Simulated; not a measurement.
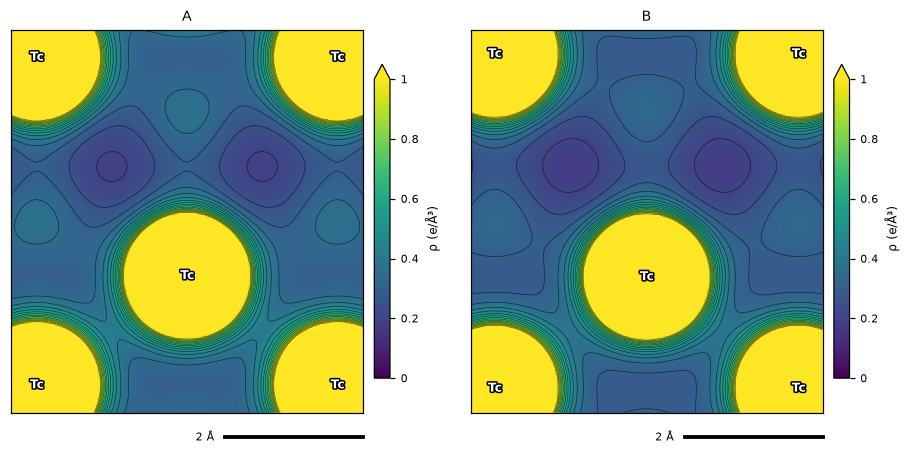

Tc. The valence pseudo-density of two cells that differ in size and shape, on the (110) plane of each (indices in the axes of the calculation cell), at one length scale and on one colour scale; one has 14.2 and the other 14.9 Å³ an atom.

Method: DFT, LDA, PAW with the program's default frozen-core files, scalar-relativistic.

In a PAW calculation such maps are meaningful between the atoms, not at the nuclei.

**Which panel shows the smaller cell, and what does the compression change?**

Panel A is the smaller cell, by 5 % in volume. From the larger cell to the smaller, the shortest Tc–Tc contact goes from 2.73 to 2.69 Å, and the density at its midpoint from 0.39 to 0.41 e/Å³; the pressure goes from −22 to −9 GPa.

Of two timed runs behind this (inputs of 2 atoms), the shorter needed 6 s of wall time and the longer 7.3 s, on one thread of Intel Xeon Platinum 8375C (Ice Lake). The hosts were shared with other jobs. The program was a development build.
